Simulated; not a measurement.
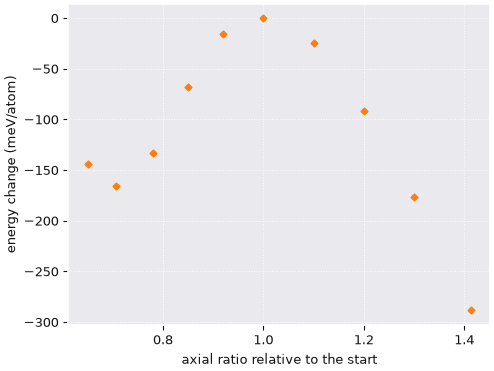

The figure shows the energy change against relative axial ratio.

Method: deformation of a crystal at fixed volume, lengths along the axis scaled against those across it, fractional coordinates fixed, by plane-wave density functional theory with PAW datasets, free energies less that of the undisturbed cell, pressure positive in compression; scalar-relativistic. Level: PBEsol, no spin polarisation.

> For which of these solids was it computed?
A. S, Fm-3m (No. 225), 15.9 Å³/atom, path tetragonal
B. WC, P-6m2 (No. 187), 10.3 Å³/atom, path axial
C. Zr, Im-3m (No. 229), 23.7 Å³/atom, path trigonal

A, S: energy change from −288 meV/atom to 0 meV/atom. The others give: WC, energy change from 0 meV/atom to 940 meV/atom; Zr, energy change from 0 meV/atom to 4022 meV/atom.

For S, limits of the calculation: reference crystal is not relaxed.

For WC, limits of the calculation: reference crystal is not relaxed; the atomic fractions, and in a volume scan the shape, are frozen while scaling, which makes layered, chain and framework solids too stiff.

For Zr, limits of the calculation: atoms far too close at some points of the scan; reference crystal is not relaxed.

Timing: 29 of the runs behind this (PBEsol single point) took 1.9 to 25 s of wall time each (median 6.9 s), on one thread of Intel Xeon 6975P-C (Granite Rapids), where recorded. Some hosts were shared, so the times are rough. The program was a development build.
